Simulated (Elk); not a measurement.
Given this structure:

```xyz
8
Lattice="6.1180 0.0000 0.0000 0.0000 6.1180 0.0000 0.0000 0.0000 6.1180" Properties=species:S:1:pos:R:3 pbc="T T T"
Ga    0.0000    0.0000    0.0000
Sb    1.5295    1.5295    1.5295
Ga    0.0000    3.0590    3.0590
Sb    1.5295    4.5885    4.5885
Ga    3.0590    0.0000    3.0590
Sb    4.5885    1.5295    4.5885
Ga    3.0590    3.0590    0.0000
Sb    4.5885    4.5885    1.5295
```

Q: What crystal do these data define?

A: The formula is GaSb. The symmetry is that of F-43m (No. 216), on a face-centred cubic lattice. The prototype is zinc blende (sphalerite type). In the cell are 4 Ga, 4 Sb, which makes 4 formula units. Each Ga has four Sb in a tetrahedral arrangement at 2.65 Å. Sb is coordinated by four Ga in a tetrahedral arrangement at 2.65 Å. The bonds build a three-dimensional framework.

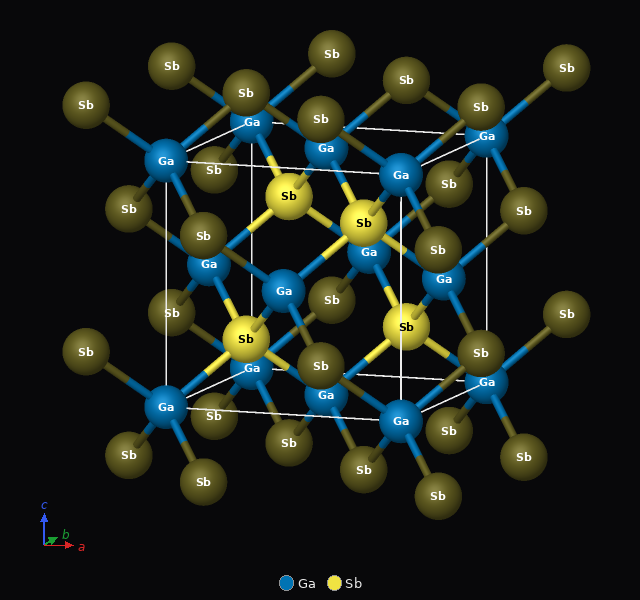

The crystal in a ball-and-stick representation, seen slightly off an axis. Lines trace the edges of the conventional unit cell. Atoms just outside the outline that bond to atoms inside are added, in fainter colours. Colours: gallium blue, antimony yellow.

Its origin is a structure as deposited in the Crystallography Open Database. Earlier steps of the study may have refined or changed the cell and positions. A calculation with Elk used it as input.

Run time: the Elk run behind this (2 atoms in its input) needed 28 s of wall time on one thread (processor not recorded).
